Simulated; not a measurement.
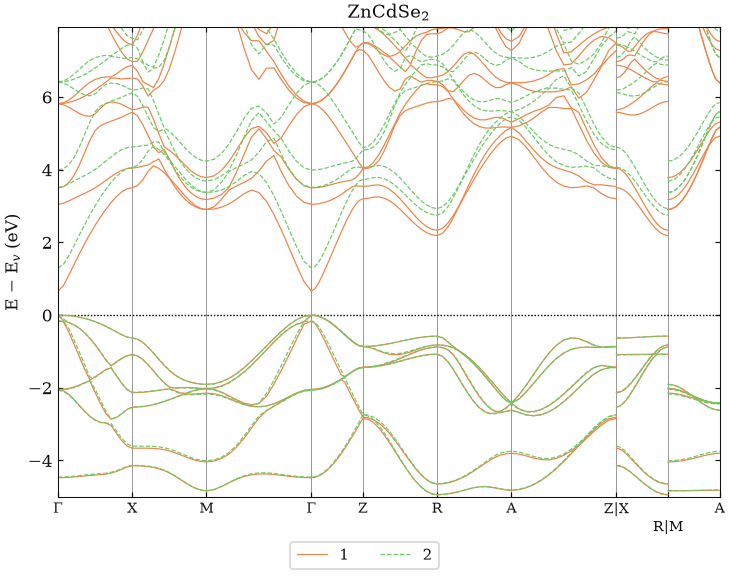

Band structures of ZnCdSe$_{2}$, space group P-4m2 (No. 115), 4 atoms in the cell (a = 4.150 Å, c = 5.962 Å (tetragonal axes)), by two methods on the same cell. Each is counted from its own valence-band top.

Which curve is which? The methods: PBEsol, r2SCAN.

1 is PBEsol; 2 is r2SCAN. PBEsol gives a gap of 0.66 eV along the path and r2SCAN gives a gap of 1.30 eV along the path.

Settings. PBEsol: built-in PAW, no spin polarisation, no spin-orbit coupling, 7×7×5 k mesh, 420 eV cutoff, Fermi-Dirac smearing of 0.05 eV. r2SCAN: built-in PAW, no spin polarisation, no spin-orbit coupling, 5×5×4 k mesh, 500 eV cutoff, Fermi-Dirac smearing of 0.05 eV.

Bands are joined in order of energy. Spin-orbit coupling is left out, which matters for Se. The PAW data sets were made with another functional. LDA, GGA and most meta-GGA functionals understate gaps. The cell comes from a database of computed structures, and whether it is the stable form of this composition wasn't checked.

Wall times with 4 atoms in the input: PBEsol band structure, 23 s on one thread of Intel Xeon at 2.3 GHz; r2SCAN band structure, 31 s on 2 threads of Intel Xeon Platinum 8259CL (Skylake/Cascade Lake). The times give a sense of scale, and aren't a controlled comparison. The hosts were shared with other jobs. The program was a development build.
